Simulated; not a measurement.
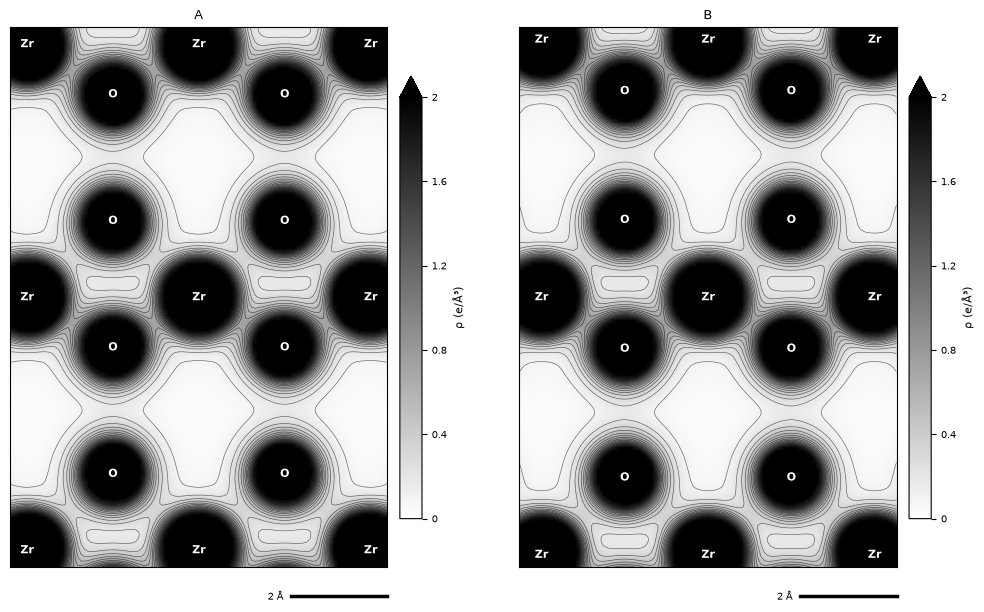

ZrO2. The valence charge density (pseudo) of two cells that differ in size and shape, on the (010) plane of each (indices in the axes of the calculation cell), at one length scale and on one colour scale; one has 10.6 and the other 11.1 Å³ an atom.

The calculation used DFT, r2SCAN with spin-orbit coupling, plane waves, PAW.

The larger cell:

```cif
data_structure
_symmetry_space_group_name_H-M 'P 1'
_symmetry_Int_Tables_number 1
_cell_length_a 3.5650
_cell_length_b 3.5650
_cell_length_c 5.2511
_cell_angle_alpha 90.000
_cell_angle_beta 90.000
_cell_angle_gamma 90.000
_cell_volume 66.74
loop_
_atom_site_label
_atom_site_type_symbol
_atom_site_fract_x
_atom_site_fract_y
_atom_site_fract_z
_atom_site_occupancy
Zr1 Zr 0.00000 0.00000 0.00000 1
Zr2 Zr 0.50000 0.50000 0.50000 1
O1 O 0.00000 0.50000 0.30192 1
O2 O 0.00000 0.50000 0.80192 1
O3 O 0.50000 0.00000 0.69808 1
O4 O 0.50000 0.00000 0.19808 1
```

The smaller cell: a = 3.457 Å, b = 3.457 Å, c = 5.346 Å, α = 90.00°, β = 90.00°, γ = 90.00°.

Question: Which is the denser cell? Describe the effect of the change.

Answer: Panel B is the smaller cell, by 4 % in volume. From the larger cell to the smaller, the shortest Zr–O contact goes from 2.06 to 2.03 Å, and the density at its midpoint from 0.74 to 0.8 e/Å³; the pressure goes from 4.0 to 17 GPa; the Kohn–Sham gap goes from 4.7 eV to 4.9 eV.

Timing: two timed runs behind this (inputs of 6 atoms) took 6.9 s of wall time each, on one NVIDIA H100 GPU, with 2 threads of AMD EPYC 7R13 (Zen 3). The hosts were shared, and the program was a development build.
